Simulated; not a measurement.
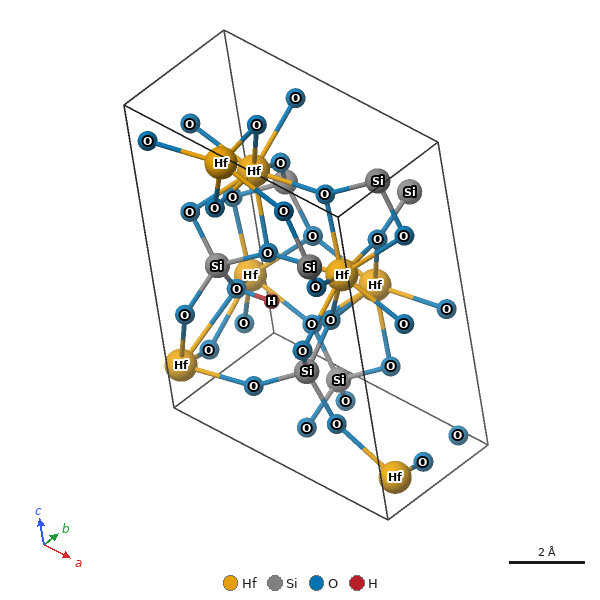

Ball-and-stick representation of a periodic structure, projected slightly off an axis. The supercell is outlined; an atom on or near a face, edge or corner is repeated at each equivalent position. The host is HfSiO4, in a cell of 36 sites, and the cell carries a charge of +1.

**Spot the defect.**

An interstitial hydrogen atom. It is bonded to one O at about 1.0 Å. Some metal-metal contacts may not be counted.

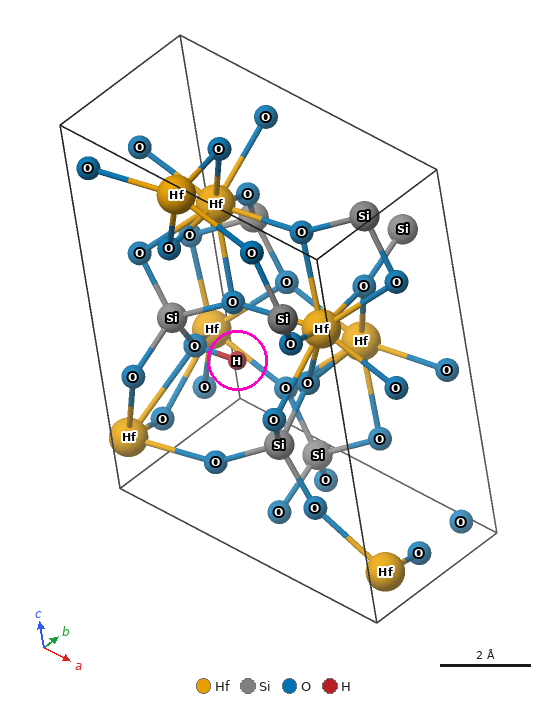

The same cell with a ring at the defect's site.

The atoms were relaxed in the host's cell with DFT PBE, scalar-relativistic, plane waves, PAW.

Time and hardware: the PBE relaxation behind this (37 atoms in its input) took 94 s on 8 threads of Arm Neoverse V1, with a peak memory of 2.8 GiB. The machine was shared with other jobs. The program was a development build.
